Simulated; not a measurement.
## Two runs on W

System: W (1 atom in the cell).
Method of run 1: DFT, LDA, plane waves, PAW, no spin polarisation.

The structure derives from an entry of the Crystallography Open Database. Text and figures count atoms from 1; the logs count them from 0 in places.

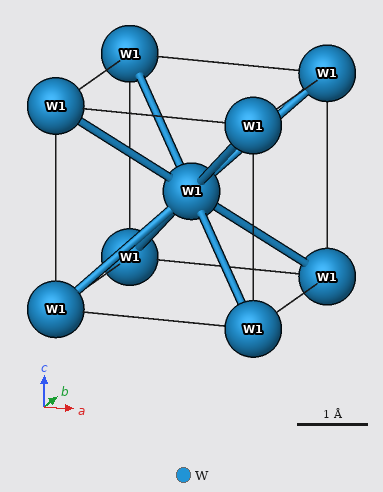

**Figure 1.** The structure as given in the input (ball-and-stick view of the cell 2 times as large as that of the calculation, set on its symmetry axes, seen slightly off an axis; atoms are numbered from 1 in the order of the input). An atom can appear more than once, as a periodic image. Near neighbours in the periodic cell (some may lie outside the picture): W has 8 W at 2.64 Å.

## Input, run 1
```yaml
crystal:
  lattice:
    - [-1.5253750488, 1.5253750488, 1.5253750488]
    - [1.5253750488, -1.5253750488, 1.5253750488]
    - [1.5253750488, 1.5253750488, -1.5253750488]
  atoms:
    - { symbol: W, position: [0.0, 0.0, 0.0] }
kpoints:
  mp_grid: { grid: [18, 18, 18] }
hamiltonian:
  xc: lda
scf:
  occupations: { method: gaussian, width: 0.1 }
output:
  forces: true
  eigenvalues: true
  stress: true
accuracy: medium
```

Command:
```bash
dft run input.yaml --threads 1 --pin off --max-ram 2560MiB --backend cpu --events-out ev --progress --plain --runs-dir out
```

Hardware: 1 thread of Arm Neoverse V2, 24 GiB of memory available, shared host.

## Output, shortened to warnings, some set-up lines, iterations and results (run 1)
```
Basis set: ecut = 420 eV, 249 PW (Γ)
Symmetry: 48 space group operations
k-points: 195 of 5832
Initial density: superposition of atomic densities (neutral atoms: chi_scale 0, normalization atom), corrected by the library's trained network
[...]
SCF iter   1: F=—  HF=-10129.727344 eV  |F-HF|=—  |Δ(HF+E_count)|=         —  Δρ=4.80e-3  dr2=1.73e-3  ethr=1.77e-3  ⟨swp⟩=5.0  Hψ=11271  notcnv=0
SCF iter   2: F=—  HF=-10129.726603 eV  |F-HF|=—  |Δ(HF+E_count)|=   7.41e-4  Δρ=2.19e-3  dr2=2.12e-4  ethr=1.23e-5  ⟨swp⟩=2.0  Hψ=4119  notcnv=0
SCF iter   3: F=—  HF=-10129.726629 eV  |F-HF|=—  |Δ(HF+E_count)|=   2.65e-5  Δρ=4.69e-4  dr2=6.99e-6  ethr=1.51e-6  ⟨swp⟩=2.6  Hψ=3139  notcnv=0
SCF iter   4: F=—  HF=-10129.726630 eV  |F-HF|=—  |Δ(HF+E_count)|=   6.59e-7  Δρ=5.74e-5  dr2=4.20e-7  ethr=4.99e-8  ⟨swp⟩=2.8  Hψ=3326  notcnv=0
SCF iter   5: F=-10129.726630 eV  HF=-10129.726630 eV  |F-HF|=4.62e-9  |Δ(HF+E_count)|=   2.07e-7  Δρ=7.86e-6  dr2=5.74e-9  ethr=3.00e-9  ⟨swp⟩=2.0  Hψ=3124  notcnv=0
SCF iter   6: F=-10129.726630 eV  HF=-10129.726630 eV  |F-HF|=2.00e-11  |Δ(HF+E_count)|=   2.47e-9  Δρ=4.85e-7  dr2=2.68e-11  ethr=4.10e-11  ⟨swp⟩=2.2  Hψ=7277  notcnv=0
SCF 1 converged in 6 iterations: F = -10129.726630 eV  dr2 = 2.68e-11
SCF converged after 6 iterations
Free energy (F): -10129.726630 eV
Harris-Foulkes:  -10129.726630 eV  (|F-HF|=2.00e-11)
Internal energy: -10129.722728 eV  (E = F + TS)
E sigma→0 (E₀):  -10129.724679 eV
Entropy (-TS):   -0.003902 eV (-3.902 meV/atom)
Fermi energy:    25.217253 eV
--- Per-component energies (eV) ---
  E_band       = -46.213684
  E_kinetic    = 456.809623
  E_local      = -528.382013  (includes V_loc(G=0)·N_el)
  E_nonlocal   = 6.961407
  E_hartree    = 195.494739
  E_xc         = -267.280819
  E_vxc        = -241.793027  (∫ρ·V_xc dr)
  E_paw        = -8310.232651  (= ΣΔE_a)
  E_vpaw       = -130.798947  (= ΣTr[D̂ρ^β])
  E_aug_tail   = -0.000064  (compensation charges beyond the density's cutoff)
  E_ewald      = -1683.376101
  E_core_change = 0.283153  (= ΣΔE_core)
  E_smearing   = -0.003902  (= −TS)
  E_closure    = 0.000000  (closes the sum)
  Σ components = -10129.726630   (vs F -10129.726630, Δ=0.00e0)
--- Forces (eV/Å), atoms counted from 1 ---
  atom   1  W      0.00000000    -0.00000000    -0.00000000
  max |Σ_I F_I| component: 2.50e-30 eV/Å
--- Stress (GPa, compression-positive) ---
       32.612474       0.000000      -0.000000
        0.000000      32.612474       0.000000
        0.000000      -0.000000      32.612474
  P = ⅓ Tr σ = 32.6125 GPa (326.125 kbar)
```

For run 2 the input was changed thus:
```diff
+basis:
+  ecutwfc: 420
-  xc: lda
+  xc: pbe
-accuracy: medium
```

Predict how the results change.

The total energies belong to different methods, so their difference says nothing on which is more stable or more accurate. The pressure goes from 32.61 to 50.66 GPa. The functional changes from LDA to PBE. The number of SCF iterations is the same.

## Output, shortened to warnings, some set-up lines, iterations and results (run 2)
```
Basis set: ecut = 420 eV, 249 PW (Γ), exchange–correlation on 36×36×36 points (8 copies of the dense FFT grid, shifted against one another)
Symmetry: 48 space group operations
k-points: 195 of 5832
Initial density: superposition of atomic densities (neutral atoms: chi_scale 0, normalization atom), corrected by the library's trained network
[...]
SCF iter   1: F=—  HF=-10384.544332 eV  |F-HF|=—  |Δ(HF+E_count)|=         —  Δρ=2.20e-3  dr2=1.94e-4  ethr=1.77e-3  ⟨swp⟩=5.0  Hψ=11282  notcnv=0
SCF iter   2: F=—  HF=-10384.544102 eV  |F-HF|=—  |Δ(HF+E_count)|=   2.30e-4  Δρ=1.11e-3  dr2=5.12e-5  ethr=1.39e-6  ⟨swp⟩=2.6  Hψ=4873  notcnv=0
SCF iter   3: F=—  HF=-10384.544134 eV  |F-HF|=—  |Δ(HF+E_count)|=   3.22e-5  Δρ=3.22e-4  dr2=1.28e-5  ethr=3.66e-7  ⟨swp⟩=2.0  Hψ=3498  notcnv=0
SCF iter   4: F=—  HF=-10384.544128 eV  |F-HF|=—  |Δ(HF+E_count)|=   5.49e-6  Δρ=1.35e-4  dr2=2.04e-6  ethr=9.18e-8  ⟨swp⟩=2.8  Hψ=3297  notcnv=0
SCF iter   5: F=—  HF=-10384.544128 eV  |F-HF|=—  |Δ(HF+E_count)|=   7.28e-7  Δρ=5.98e-5  dr2=4.37e-7  ethr=1.46e-8  ⟨swp⟩=2.0  Hψ=3498  notcnv=0
SCF iter   6: F=-10384.544127 eV  HF=-10384.544127 eV  |F-HF|=5.32e-8  |Δ(HF+E_count)|=   1.73e-7  Δρ=2.31e-5  dr2=6.53e-8  ethr=7.14e-10  ⟨swp⟩=5.2  Hψ=10045  notcnv=0
SCF 1 converged in 6 iterations: F = -10384.544127 eV  dr2 = 6.53e-8
SCF converged after 6 iterations
Free energy (F): -10384.544127 eV
Harris-Foulkes:  -10384.544127 eV  (|F-HF|=5.32e-8)
Internal energy: -10384.540292 eV  (E = F + TS)
E sigma→0 (E₀):  -10384.542210 eV
Entropy (-TS):   -0.003835 eV (-3.835 meV/atom)
Fermi energy:    25.581292 eV
--- Per-component energies (eV) ---
  E_band       = -41.271183
  E_kinetic    = 456.686111
  E_local      = -521.671231  (includes V_loc(G=0)·N_el)
  E_nonlocal   = 1.075077
  E_hartree    = 195.009155
  E_xc         = -269.184029
  E_vxc        = -241.761678  (∫ρ·V_xc dr)
  E_paw        = -8563.079214  (= ΣΔE_a)
  E_vpaw       = -125.610692  (= ΣTr[D̂ρ^β])
  E_aug_tail   = -0.000061  (compensation charges beyond the density's cutoff)
  E_ewald      = -1683.376101
  E_smearing   = -0.003835  (= −TS)
  E_closure    = -0.000000  (closes the sum)
  Σ components = -10384.544127   (vs F -10384.544127, Δ=0.00e0)
--- Forces (eV/Å), atoms counted from 1 ---
  atom   1  W      0.00000000    -0.00000000     0.00000000
  max |Σ_I F_I| component: 3.45e-31 eV/Å
--- Stress (GPa, compression-positive) ---
       50.658938      -0.000000      -0.000000
       -0.000000      50.658938       0.000000
        0.000000      -0.000000      50.658938
  P = ⅓ Tr σ = 50.6589 GPa (506.589 kbar)
```

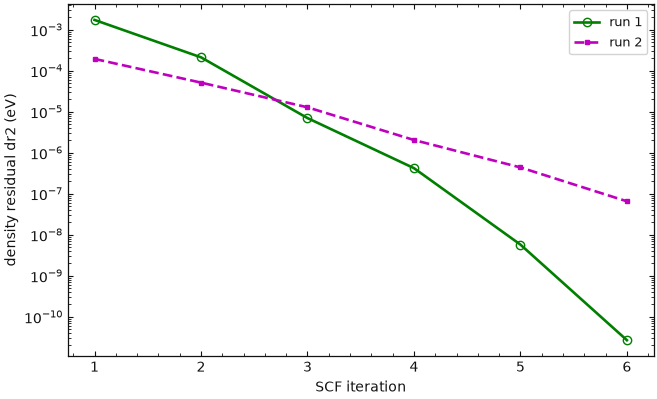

**Figure 2.** Convergence of the two runs: density residual dr2 against the SCF iteration. Run 1 takes 6 iterations in all, and run 2 takes 6.

## The two runs side by side

| quantity | run 1 | run 2 |
| --- | --- | --- |
| outcome | converged | converged |
| free energy per atom (eV) | −10129.7266 | −10384.5441 |
| energy per atom, smearing taken to zero (eV) | −10129.7247 | −10384.5422 |
| gap on the mesh (eV) | 0.00 | 0.00 |
| pressure (GPa) | 32.61 | 50.66 |
| largest force (eV/Å) | 0.000 | 0.000 |
| SCF iterations | 6 | 6 |
| irreducible k-points | 195 | 195 |
| plane waves at Γ | 249 | 249 |
| wall time (shared host) | 1.5 s | 1.5 s |

For both runs: Spin–orbit coupling is left out, which matters for W. For run 1: The cell is under a pressure of 33 GPa at this level, so it is not at its volume of zero pressure. For run 2: The cell is under a pressure of 51 GPa at this level, so it is not at its volume of zero pressure.
